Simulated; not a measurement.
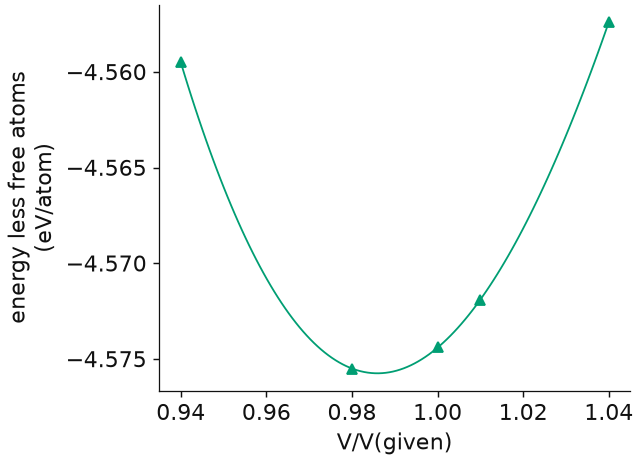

Plotted: energy less free atoms against V/V(given) for Bi₂Pd, space group I4/mmm (No. 139).

Starting cell:
```
CELL_PARAMETERS angstrom
-1.68100 1.68100 6.49150
1.68100 -1.68100 6.49150
1.68100 1.68100 -6.49150
ATOMIC_POSITIONS crystal
Bi 0.36300 0.36300 0.00000
Bi 0.63700 0.63700 0.00000
Pd 0.00000 0.00000 0.00000
```

Method: periodic Kohn-Sham DFT of a crystal at fixed atoms, scaled to the stated factor times the given cell, energy less spherical unpolarised free atoms. Level: PBEsol, no spin-orbit coupling.

| setting | value |
| --- | --- |
| method | all-electron LAPW |
| relativity | scalar |
| k mesh | 15×15×15 |
| occupations | Fermi–Dirac |
| smearing width | 0.08 eV |
| basis error target | 1 (meV/atom) |
| nucleus | Gaussian |

V(given) is 24.46 Å³/atom.

> What equilibrium volume and bulk modulus follow from the curve?

A third-order Birch–Murnaghan fit gives V0 = 24.11 Å³/atom, B0 = 90.3 GPa and B′ = 5.0.

Limits of the calculation: no spin-orbit coupling on heavy atoms; the atomic fractions, and in a volume scan the shape, are frozen while scaling, which makes layered, chain and framework solids too stiff.

Run times: 5 timed runs behind this (inputs of 3 atoms) needed 1.9 to 2.4 min of wall time each (median 2 min), on one thread of Intel Xeon 6975P-C (Granite Rapids). Launch command: `dft run input.yaml --threads 1 --pin off --max-ram 4096MiB --backend cpu --events-out ev --progress --plain --runs-dir out`. The hosts were shared, so the times are rough. The program was a development build.
